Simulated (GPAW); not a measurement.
# MnO (Cmc2_1) in GPAW: reference runs

Reference runs on MnO: the cell as given.

Program: GPAW 26.7.0. These are calculated values, not measurements. Logs are shortened: lines on timing, memory, paths and dates and some standing lists are left out, and cuts for length are marked. The log counts tension as positive stress, the text compression.

**1. The crystal as given**

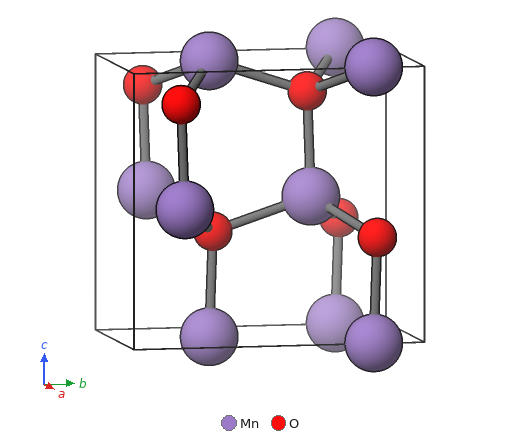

The structure, seen slightly off an axis (manganese light purple, oxygen red).

The cell comes from a database or a generator and needn't be the stable form of this composition.

**2. Single point, PBEsol, collinear spin, ferromagnetic start**

File run.py:

```python
from ase import Atoms
from ase.dft.bandgap import bandgap
from ase.io import write
from ase.units import GPa
from gpaw import GPAW, PW, setup_paths

setup_paths.insert(0, '.')

atoms = Atoms(['Mn', 'Mn', 'O', 'O'],
              cell=[[1.73397295, -2.9331454924, 0.0],
                    [1.73397295, 2.9331454924, 0.0],
                    [0.0, 0.0, 5.47315968]],
              scaled_positions=[[0.82504812, 0.17495188, 0.99765352],
                                [0.17495188, 0.82504812, 0.49765352],
                                [0.83766264, 0.16233736, 0.615916155],
                                [0.16233736, 0.83766264, 0.115916155]],
              pbc=True)
atoms.set_initial_magnetic_moments([4.0, 4.0, 0.0, 0.0])

calc = GPAW(mode=PW(800),
            xc='PBEsol',
            kpts={'size': (9, 9, 5), 'gamma': True},
            occupations={'name': 'fermi-dirac', 'width': 0.05},
            nbands=38,
            convergence={'density': 1e-05, 'energy': 1e-05},
            maxiter=150,
            txt='gpaw.txt')
atoms.calc = calc
energy = atoms.get_potential_energy()
forces = atoms.get_forces()
stress = atoms.get_stress()
calc.write('gs.gpw')
write('result.traj', atoms)
print(f'Energy: {energy:.6f} eV')
print('Forces (eV/A):')
print(forces.round(4))
print('Stress (GPa):', (stress / GPa).round(3))
print('Moments:', calc.get_magnetic_moments().round(3))
print('Fermi level:', round(calc.get_fermi_level(), 4), 'eV')
print(f'Gap: {bandgap(calc)[0]:.4f} eV, direct: {bandgap(calc, direct=True)[0]:.4f} eV')
```

Potentials or basis: PAW data sets generated in the run's folder for this functional, pw.

Started as:

```bash
gpaw-setup -f PBEsol Mn O
OMP_NUM_THREADS=1 python run.py
```

gpaw.txt:

```text
__  _  _
 | _ |_)|_||  |
 |__||  | ||/\| - 26.7.0

Input parameters:
  mode=PW(ecut=800.0),
  convergence={'density': 1e-05, 'energy': 1e-05},
  kpts=MonkhorstPack(size=(9, 9, 5), gamma=True),
  maxiter=150,
  nbands=38,
  occupations=Occupations(name='fermi-dirac', width=0.05),
  xc=XC(name='PBEsol')

Diagonalizing LCAO Hamiltonian
Converting LCAO to pw mode

       Mn
          Mn

       O
          O

Atoms  # Å, Bohr magnetons
|   | symbol |        x |         y |        z |    initial magnetic moments |
|---|--------|----------|-----------|----------|-----------------------------|
| 0 |     Mn | 1.733973 | -1.906827 | 5.460317 | ( 0.0000,  0.0000,  4.0000) |
| 1 |     Mn | 1.733973 |  1.906827 | 2.723737 | ( 0.0000,  0.0000,  4.0000) |
| 2 |      O | 1.733973 | -1.980827 | 3.371007 | ( 0.0000,  0.0000,  0.0000) |
| 3 |      O | 1.733973 |  1.980827 | 0.634428 | ( 0.0000,  0.0000,  0.0000) |

Unit cell  # Å
| periodic |        x |         y |        z |  lengths |     angles |
|----------|----------|-----------|----------|----------|------------|
|      yes | 1.733973 | -2.933145 | 0.000000 | 3.407346 |  90.000000 |
|      yes | 1.733973 |  2.933145 | 0.000000 | 3.407346 |  90.000000 |
|      yes | 0.000000 |  0.000000 | 5.473160 | 5.473160 | 118.819813 |

Number of symmetries: 2
Symmetry operations  # r_c * U_cc + t_c -> r_c
|   | kind |            matrix            |
|---|------|------------------------------|
| 0 |  E   |  1, 0, 0,  0, 1, 0,  0, 0, 1 |
| 1 |  σ   |  0,-1, 0, -1, 0, 0,  0, 0, 1 |

BZ-sampling:
  Number of BZ points: 405
  Number of IBZ points: 115

  Monkhorst-Pack size: [9, 9, 5]
  Monkhorst-Pack shift: [0, 0, 0]

K-points  # in reciprocal-cell coordinates
|     |                                coordinates |     weight |
|-----|--------------------------------------------|------------|
|   0 | (  0.00000000,   0.00000000,   0.00000000) | 0.00246914 |
|   1 | (  0.00000000,   0.00000000,   0.20000000) | 0.00493827 |
|   2 | (  0.00000000,   0.00000000,   0.40000000) | 0.00493827 |
|   3 | (  0.11111111,  -0.11111111,  -0.40000000) | 0.00493827 |
|   4 | (  0.11111111,  -0.11111111,  -0.20000000) | 0.00493827 |
|   5 | (  0.11111111,  -0.11111111,   0.00000000) | 0.00493827 |
|   6 | (  0.11111111,  -0.11111111,   0.20000000) | 0.00493827 |
|   7 | (  0.11111111,  -0.11111111,   0.40000000) | 0.00493827 |
|   8 | (  0.11111111,   0.00000000,  -0.40000000) | 0.00987654 |
|   9 | (  0.11111111,   0.00000000,  -0.20000000) | 0.00987654 |
| ... |                                            |            |
| 114 | (  0.44444444,   0.44444444,   0.40000000) | 0.00987654 |

Plane wave coefficients: 2896
Cutoff: 800.0 eV

Spin-components: 2 (collinear spins)
Bands:           38
Projectors:      22
Spin-degeneracy: 1
Datatype:        complex128

Parallelization:
  kpt:    1
  domain: 1
  band:   1

Density:
  Valence electrons: 42.0
  Components: 2
  Grid points: [24 24 36]
  Charge: 0.0  # |e|

Potential:
  Grid points: [24 24 36]

species:
  Mn:
    name:    Manganese
    Z:       25.0
    valence: 15
    core:    10
    charge:  0.0  # [|e|]
    compensation charges:
      type: gauss
      rc: 0.38  # [Å]
      lmax: 2
    cutoffs:
      filter: 2.14  # [Å]
      core: 0.86  # [Å]
    projectors
    | kind |    occ | energy [eV] | rcut [Å] |
    |------|--------|-------------|----------|
    |   3s |  2.000 |     -85.624 |    1.275 |
    |   4s |  2.000 |      -5.124 |    1.275 |
    |   3p |  6.000 |     -54.486 |    1.281 |
    |   4p |  0.000 |      -1.348 |    1.281 |
    |   3d |  5.000 |      -6.794 |    1.138 |
    |    d |        |      20.417 |    1.138 |

    Using partial waves for Mn as LCAO basis

  O:
    name:    Oxygen
    Z:       8.0
    valence: 6
    core:    2
    charge:  0.0  # [|e|]
    compensation charges:
      type: gauss
      rc: 0.21  # [Å]
      lmax: 2
    cutoffs:
      filter: 1.17  # [Å]
      core: 0.83  # [Å]
    projectors
    | kind |    occ | energy [eV] | rcut [Å] |
    |------|--------|-------------|----------|
    |   2s |  2.000 |     -23.808 |    0.688 |
    |   2p |  4.000 |      -8.972 |    0.598 |
    |    s |        |       3.404 |    0.688 |
    |    p |        |      18.239 |    0.598 |
    |    d |        |       0.000 |    0.619 |

    Using partial waves for O as LCAO basis

Reference energy: -67034.559231  # eV

eigensolver:
  PPCG
  Converge bands: occupied
  niter=2

density mixing:
  MSR1-Mixer
  Pratt-step length: 0.05
  Maximum mixing coefficient: 0.75
  Old densities: 10
  SVD Regularization: 0.005
  Good broyden scale: 1.0
  Trust region scale: 1.0
  Backstep threshold: 4.0
  History deletion threshold: 6.0
  Fourier metric: weight=20.0, sigma=0.015

occupation numbers:
  Fermi-Dirac:
    width: 0.0500  # eV

poisson solver:
  ecut: 6400.0  # eV

xc functional:
  name: PBEsol with 2 nearest neighbor stencil

convergence criteria:
- Maximum integral of absolute [dens]ity change: 1e-05 electrons / valence electron
- Maximum [total energy] change in last 3 cyles: 1e-05 eV / valence electron
- Maximum integral of absolute [eigenst]ate change: 4e-08 eV^2 / valence electron
maximum number of iterations: 150

SCF iterations
|iter     | |      energy | eigst |  dens |  magmom |
|---------|-|-------------|-------|-------|---------|
|iter:   1| |  -37.792222 | +0.39 |       |  +8.0062|
|iter:   2| |  -37.123310 | -1.56 | -0.85 |  +8.1059|
|iter:   3| |  -35.687126 | -1.55 | -0.89 |  +9.0915|
|iter:   4| |  -35.772977 | -3.00 | -1.40 |  +9.5521|
|iter:   5| |  -35.800727 | -2.96 | -1.72 |  +9.8872|
|iter:   6| |  -35.801188 | -4.06 | -2.20 |  +9.9787|
|iter:   7| |  -35.801460 | -4.91 | -2.84 |  +9.9902|
|iter:   8| |  -35.801504c| -5.84 | -3.30 |  +9.9943|
|iter:   9| |  -35.801499c| -6.54 | -3.58 |  +9.9956|
|iter:  10| |  -35.801500c| -7.43c| -4.06 |  +9.9952|
|iter:  11| |  -35.801500c| -7.75c| -4.33 |  +9.9950|
|iter:  12| |  -35.801500c| -8.46c| -5.24c|  +9.9949|

Converged in 12 steps
Energy contributions relative to reference atoms: (reference = -67034.559231)

Energy contributions:
  Kinetic:          40.110066
  Coulomb:         -36.345704
  Zero:              0.625296
  External:          0.000000
  Xc:              -40.189439
  Entropy:          -0.003438
  Spinorbit:         0.000000
  ----------------------------
  Free energy:     -35.803219
  Extrapolated:    -35.801500

dipole moment: (0.000001, 0.000001, 10.480216)  # |e|*Ang

Total magnetic moment: (0.000000, 0.000000, 9.994946)

Local magnetic moments
|        x |        y |        z |
|----------|----------|----------|
| 0.000000 | 0.000000 | 4.325848 |  # Mn   0
| 0.000000 | 0.000000 | 4.325847 |  # Mn   1
| 0.000000 | 0.000000 | 0.150895 |  # O    2
| 0.000000 | 0.000000 | 0.150895 |  # O    3

Fermi level: 5.707
Eigenvalues  # (at kpt = [0.000, 0.000, 0.000])
| band index |      eig [eV] | occ [0-1] |      eig [eV] | occ [0-1] |
|------------|---------------|-----------|---------------|-----------|
|          0 |       -75.688 |     1.000 |       -70.895 |     1.000 |
|        ... |               |           |               |           |
|         13 |        -0.229 |     1.000 |         1.036 |     1.000 |
|         14 |        -0.135 |     1.000 |         1.041 |     1.000 |
|         15 |        -0.085 |     1.000 |         1.164 |     1.000 |
|         16 |         2.625 |     1.000 |         5.565 |     0.945 |
|         17 |         2.731 |     1.000 |         6.744 |     0.000 |
|         18 |         3.135 |     1.000 |         6.895 |     0.000 |
[... 8 lines left out ...]
|         27 |         9.110 |     0.000 |        10.608 |     0.000 |
|         28 |        10.877 |     0.000 |        12.548 |     0.000 |
|        ... |               |           |               |           |
|         37 |        21.523 |     0.000 |        23.082 |     0.000 |

No gap
No difference between direct/indirect transitions

Forces  # eV/Ang
|       x |        y |        z |
|---------|----------|----------|
| 0.00000 | -0.03204 |  0.02856 |  # Mn   0
| 0.00000 |  0.03204 |  0.02845 |  # Mn   1
| 0.00000 |  0.04224 | -0.02850 |  # O    2
| 0.00000 | -0.04224 | -0.02838 |  # O    3

Stress tensor  # eV/Ang^3
|        x |         y |         z |
|----------|-----------|-----------|
| 0.026895 |  0.000000 |  0.000000 |
| 0.000000 |  0.020835 | -0.000000 |
| 0.000000 | -0.000000 |  0.024953 |

# Writing to gs.gpw (mode='')
```

Run time: 16 min. Hardware: 1 thread of Arm Neoverse N1, shared host; peak memory 0.66 GiB.

Results:

| Item | Value |
| --- | --- |
| Free energy | -35.8032 eV |
| Pressure | -3.9 GPa |
| Largest force | 0.051 eV/Å |
| Band gap on the k mesh | none (metal or under the smearing width) |
| Net moment | 9.99 μB per cell |
| Site moments | Mn +4.33; O +0.15 μB |

Forces in eV/Å, atoms in the order of the input:
```
Mn   0.000 -0.032  0.029
Mn   0.000  0.032  0.028
O    0.000  0.042 -0.029
O    0.000 -0.042 -0.028
```

Stress tensor (GPa, compression positive):
```
-4.31  0.00  0.00
 0.00 -3.34  0.00
 0.00  0.00 -4.00
```

Levels at points of the mesh, in eV from the Fermi level:
Spin up:
| k point | band 24 | band 25 | band 26 | band 27 | band 28 | band 29 |
| --- | --- | --- | --- | --- | --- | --- |
| (0.00, 0.00, 0.00) | -0.65 | -0.25 | 0.07 | 0.09 | 3.40 | 5.17 |
Spin down:
```tsv
k point	band 12	band 13	band 14	band 15	band 16	band 17	band 18	band 19	band 20	band 21
(0.00, 0.00, 0.00)	-4.82	-4.67	-4.67	-4.67	-4.54	-0.14	1.04	1.19	1.54	1.80
```

Caveat: semilocal functionals often make such compounds metallic where correlation or magnetic order opens a gap, which also shifts bond lengths; only a ferromagnetic start was run, and an antiferromagnetic order may lie lower in energy. With open d or f shells a metallic result of PBEsol can be an artefact of self-interaction; +U or a hybrid may open a gap.
